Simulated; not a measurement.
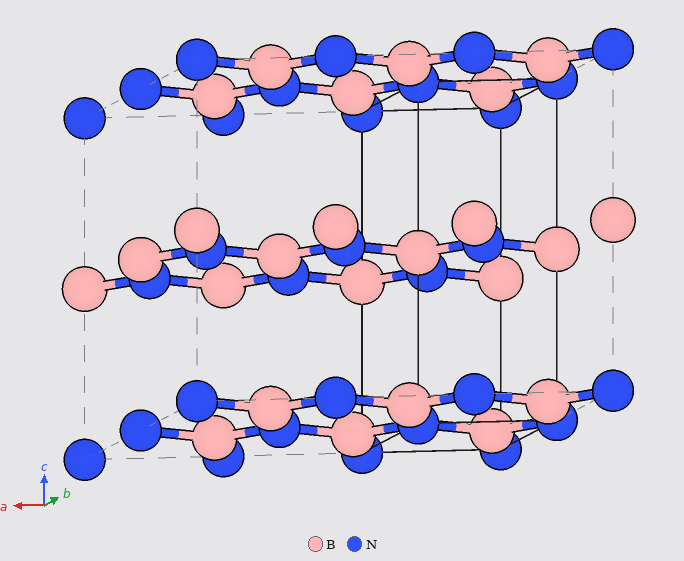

View from a general direction, drawn as a ball-and-stick model. One conventional unit cell is drawn solid; the view covers 3×2×1 cells.

BN, space group P-6m2 (No. 187), a = 2.66 Å, b = 2.66 Å, c = 6.70 Å, α = 90.00°, β = 90.00°, γ = 120.00°.

Method used: DFT PBEsol, scalar-relativistic, plane waves, PAW. It ran with plane waves up to 420 eV, the zone sampled with 12×12×4 points, Gaussian smearing of 0.02 eV, no spin polarisation.

> Is the electronic structure metallic or gapped?

An insulator at this level, with a gap of 3.90 eV on the k-mesh (the true edges may lie between mesh points, so the gap can be somewhat smaller).

> State the hydrostatic pressure.

The computed pressure is -33.5 GPa (stretched: it would shrink). The stress isn't hydrostatic: its largest component is 50.4 GPa in size.

It goes back to a structure as deposited in the Crystallography Open Database. The cell was then strained or its atoms displaced on purpose. The program was used for an electronic-structure calculation on it.

At this level of theory the cell isn't at rest (stretched, at -33 GPa), so its distances can differ from those at equilibrium, the more so the softer the solid.

Time and hardware: the PBEsol single point behind this (4 atoms in its input) took 2.5 s of wall time on one thread (processor not recorded). Launch command: `dft run input.yaml --threads 1 --pin off --max-ram 1331MiB --backend cpu --events-out ev --progress --plain --runs-dir out`. The program was a development build.
